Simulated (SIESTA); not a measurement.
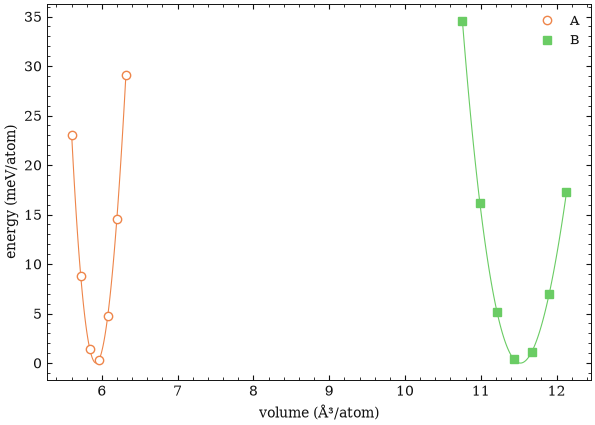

The figure compares two calculations of the energy against volume, each curve from its own zero. The first is for BN, space group F-43m (No. 216).

The cell holds 2 atoms.

Method: DFT in numerical atomic orbitals with pseudopotentials, no spin polarisation; energies at scaled volumes of the given cell, shape and fractions fixed, counted from the fit's minimum, third-order Birch-Murnaghan fit (SIESTA 5.4.2). Level: PBEsol.

- k mesh: 13×13×13
- occupations: Fermi–Dirac
- smearing width: 0.05 eV
- potentials: PseudoDojo 0.4 standard, converted to PSML, two zetas on semicore shells
- program settings: basis DZP, mesh cutoff 800 Ry

In the second, B is replaced by Ga on all its sites, which gives GaN in the same structure. The second calculation uses k mesh 10×10×10.

Which of A and B is the second calculation, and what did the change do?

Answer. B. The equilibrium volume rises from 5.92 to 11.52 Å³/atom (+95 %) and the bulk modulus falls from 391 to 190 GPa (−51 %).

For both, limits of the calculation: mulliken charges of long orbitals.

V0 and the bulk modulus come from third-order Birch–Murnaghan fits.

Run times: of two timed runs behind this (PBEsol equation of state; inputs of 2 atoms), the shorter took 8.3 min of wall time and the longer 13 min, on one thread of Arm Neoverse V1 or Arm Neoverse V2. The hosts were shared, so the times are rough.
